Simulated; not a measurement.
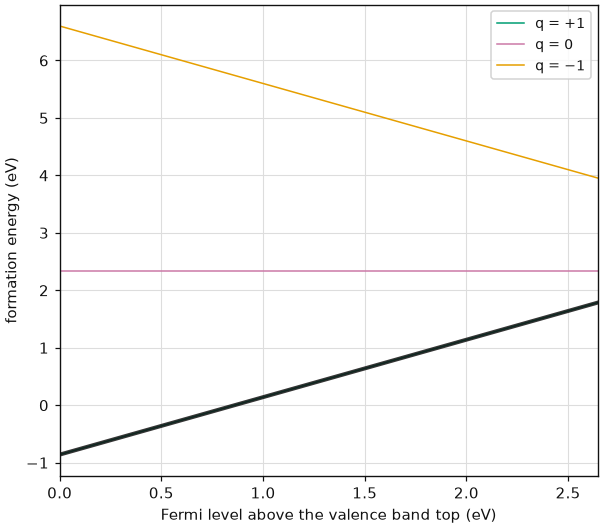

The figure shows the formation energy of each charge state against the Fermi level for substitution (removed Al, added Si) in AlGaN₂. The thick line follows the lowest charge state; the axis spans the host's computed gap.

Cell as given: a = 3.168 Å, b = 3.168 Å, c = 4.463 Å, α = 90.00°, β = 90.00°, γ = 90.00°; 4 atoms.

Method: charge states of a point defect in a periodic supercell, each relaxed, energies over the elements' standard states with the Fermi level at the host's valence band top, point-charge and potential alignment terms added, no band filling term, levels over that top; plane waves with PAW datasets; energies extrapolated to zero smearing. Level: PBE, allowed.

- host atoms in supercell: 16
- wave cutoff: 420 eV
- k mesh: 5×5×5
- occupations: Gaussian
- smearing width: 0.01 eV
- k shift: (0, 0, 0) (mesh steps)
- start displacement: 0 Å
- defect kind: substitution
- removed element: Al
- added element: Si
- defect place: (0.5, 0.5, 0.5) (fraction of the host cell vector)
- host gap: 2.645 eV
- static dielectric xx yy zz: (9.62, 9.62, 9.67)

### Where do the charge transition levels lie?

Of the charges run, +1 is the lowest at every Fermi level in the gap, so no transition level between them lies inside it.

### Which charge is stable in p-type, intrinsic and n-type conditions?

Of the charges run, the lowest is +1 at the valence band top, +1 at mid-gap and +1 at the conduction band bottom, 2.65 eV higher.

### What is the formation energy at mid-gap?

With the Fermi level at mid-gap the formation energy is 0.5 eV against the elements' standard states.

Note: charged cell in a neutralising background; coarse k mesh; fractional moment from partly filled bands; moments loosely converged; narrow smearing for a metal; no spin polarisation, a magnetic state may lie lower; odd k mesh can miss points on the zone edge; potential alignment in doubt; small supercell; starting moments lost; state may not be the lowest; symmetry that the supercell leaves at the site kept.

Wall times with 16 atoms in the input: PBE single point, 4.4 s on 4 threads of Intel Xeon 6975P-C (Granite Rapids); PBE relaxation (3 runs), 28 s to 9.1 min each on 4 threads of Intel Xeon at 2.7 GHz. Launch command of the longest: `dft run input.yaml --threads 4 --pin off --max-ram 10240MiB --backend cpu --events-out ev --progress --plain --runs-dir out`. This isn't a like-for-like benchmark. The machines were shared, and the program was a development build.
